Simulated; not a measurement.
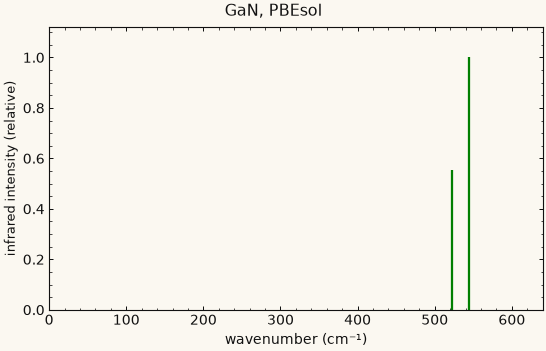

Computed with an electronic-structure code: perturbation theory at the zone centre of a relaxed insulator, optical modes (intensities summed over a level), dielectric tensors and Born charges, a negative frequency is imaginary, spin-unpolarised plane waves. Level: PBEsol.

periodic directions 3; potentials PAW; wave cutoff 420 eV; k mesh 9×9×4.

Structure:
```cif
data_structure
_symmetry_space_group_name_H-M 'P 1'
_symmetry_Int_Tables_number 1
_cell_length_a 3.1826
_cell_length_b 3.1826
_cell_length_c 5.1854
_cell_angle_alpha 90.000
_cell_angle_beta 90.000
_cell_angle_gamma 120.000
_cell_volume 45.49
loop_
_atom_site_label
_atom_site_type_symbol
_atom_site_fract_x
_atom_site_fract_y
_atom_site_fract_z
_atom_site_occupancy
Ga1 Ga 0.33333 0.66667 0.99920 1
Ga2 Ga 0.66667 0.33333 0.49920 1
N1 N 0.33333 0.66667 0.37580 1
N2 N 0.66667 0.33333 0.87580 1
```

Infrared spectrum of the zone-centre phonons for GaN, space group P6_3mc (No. 186). The spectrum is scaled to its strongest line. These are zero-field (TO) frequencies; inactive modes don't show.

The strongest infrared line is at 544.6 cm⁻¹, followed by 522.1 (56 % of it).

Note: response not fully shown to be converged on the k mesh.

Input file:
```
crystal:
  lattice:
    - [3.1826052142, 0.0, 0.0]
    - [-1.5913026071, 2.7562169657, 0.0]
    - [0.0, 0.0, 5.1853875371]
  atoms:
    - { symbol: Ga, position: [0.3333333333, 0.6666666667, -0.0008041969] }
    - { symbol: Ga, position: [0.6666666667, 0.3333333333, 0.4991958031] }
    - { symbol: "N", position: [0.3333333333, 0.6666666667, 0.3758041969] }
    - { symbol: "N", position: [0.6666666667, 0.3333333333, 0.8758041969] }
kpoints:
  mp_grid: { grid: [9, 9, 4] }
hamiltonian:
  xc: pbesol
scf:
  occupations: { method: fixed }
phonons:
  method: dfpt
  dielectric: true
  qpoints: [[0, 0, 0]]
  rigid_motions: translations
```

Command:
```bash
dft run input.yaml --threads 2 --pin off --max-ram 2211MiB --backend cpu --events-out ev --progress --plain --runs-dir out
```

The PBEsol phonon run behind this took 51 s of wall time on 2 threads (processor not recorded). The program was a development build.
